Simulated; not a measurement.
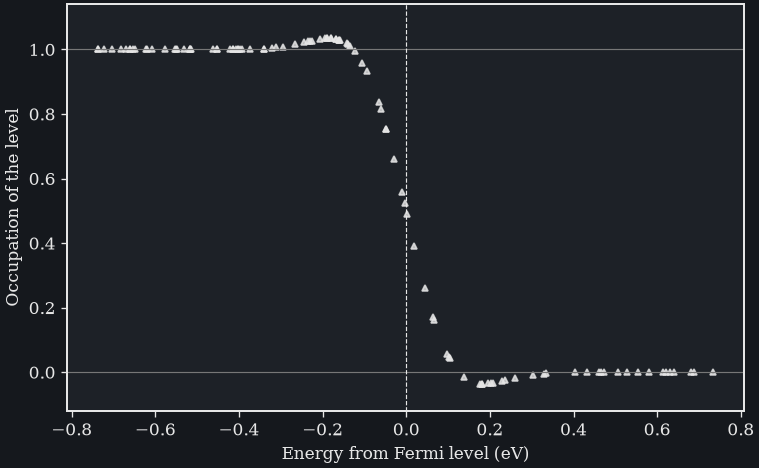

Occupations of the one-electron levels of the k mesh against their energy, from a run on W, space group Fm-3m (No. 225), 1 atom in the cell, with the program.

> Which smearing scheme was used (Fermi-Dirac, Gaussian, Methfessel-Paxton or cold), and about what width?

Methfessel-Paxton smearing with a width of 0.15 eV. The occupations overshoot on both sides, up to 1.035 below the Fermi level and down to −0.035 above it; for the first-order scheme these extremes (±0.035) lie 1.22 widths, here 0.18 eV, from the Fermi level.

Cost: the run behind this took 44 s of wall time on one thread of Intel Xeon Platinum 8259CL (Skylake/Cascade Lake). The host was shared with other jobs. The program was a development build.
